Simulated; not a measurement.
## Electronic structure of Hf$_{16}$HO$_{32}$ (cell with a defect) in real space

Hf$_{16}$HO$_{32}$ (cell with a defect), 49 atoms, a = 8.93 Å, b = 8.93 Å, c = 8.93 Å, α = 107.72°, β = 110.35°, γ = 110.35°.

Spin-polarised.

The calculation used DFT PBE, scalar-relativistic, plane waves, PAW.

In a PAW calculation such maps are meaningful between the atoms, not at the nuclei.

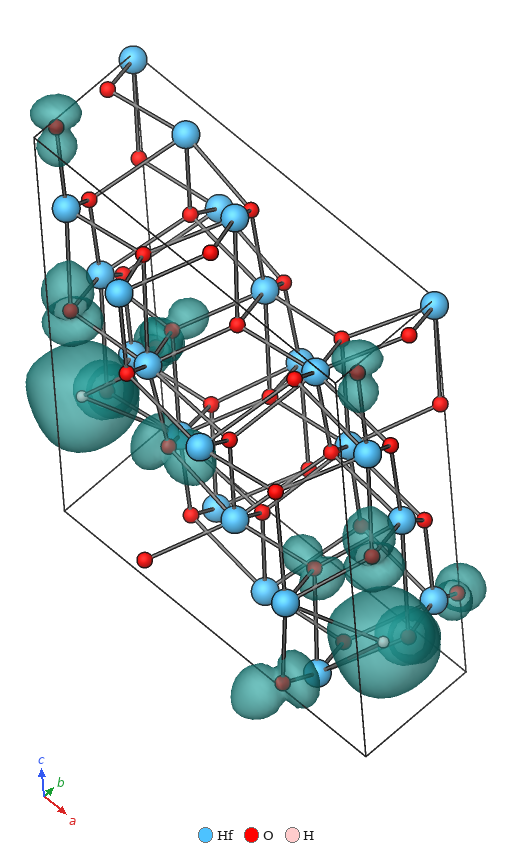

Figure 1. Isosurface of the spin density at +0.01 e/Å³ (teal), seen slightly off an axis. Sticks mark near contacts.

Where is the spin, and how is it ordered?

The largest spin moments sit on H: +0.5 μB in one cell of 49 atoms, with smaller moments on other sites: O (up to +0.06 μB): with much of the spin spread outside that site. The cell of the calculation (49 atoms) carries 1.0 μB of net spin moment.

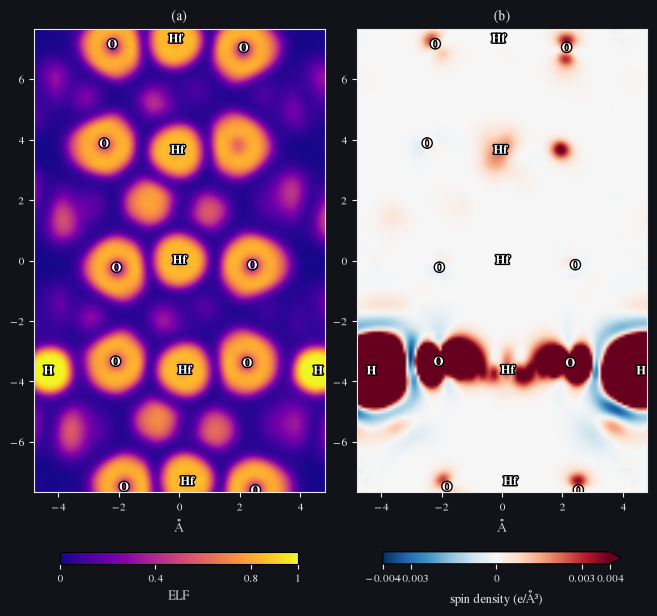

Figure 2. (a) electron localisation function; (b) spin density (up minus down) on the (101) plane of the calculation cell.

Describe what can be read from this map.

Atoms in the plane: Hf, O and H. Atoms just off the plane (O, 0.3 Å away) can leave unmarked features too. Hf–O (2.09 Å): the ELF peaks at about 0.85 in the valence shell of O, 0.6 Å from its nucleus, and drops to about 0.20 between the two atoms; no localised pair shows between them. Hf–O (2.29 Å): the ELF peaks at about 0.85 in the valence shell of O, 0.7 Å from its nucleus, and drops to about 0.10 between the two atoms (no localised pair shows between them). The features right at Hf lie inside the PAW spheres, where the map follows smoothed inner orbitals and isn't to be read closely.

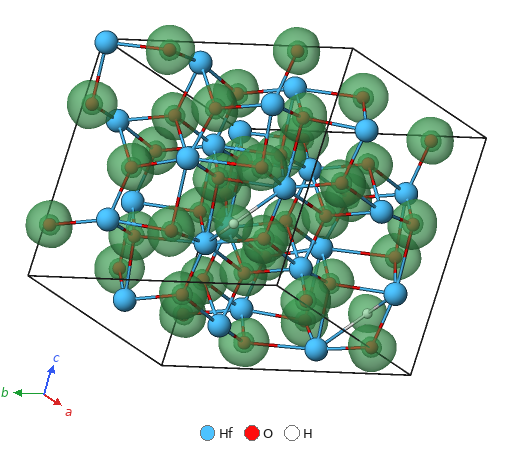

Figure 3. Isosurface of the electron localisation function at 0.7 (green), seen at an oblique angle. Core shells and regions of very low density are left out. Sticks mark near contacts.

Where are the electrons localised?

The surface consists of one region around a hydrogen nucleus and 32 regions wrapped around O (the valence shell of each), counted in one cell of 49 atoms. Any copies at cell faces, edges or corners count once. Profiles from the grid: Hf–O (2.05 Å): the ELF peaks at about 0.85 in the valence shell of O, 0.6 Å from its nucleus, and drops to about 0.20 between the two atoms; no localised pair shows between them. Hf–H (2.48 Å): the ELF climbs to about 1 towards the hydrogen.

Does the calculation give a band gap?

It is gapped, with a Kohn–Sham gap of 1.6 eV on the k-point mesh, an upper bound to the gap of this method.

The PBE relaxation behind this (49 atoms in its input) took 13 min on 4 threads of Arm Neoverse V1, with a peak memory of 4.1 GiB. Command: `dft run input.yaml --threads 4 --pin off --max-ram 10240MiB --backend cpu --events-out ev --progress --plain --runs-dir out`. The host was shared with other jobs. The program was a development build.
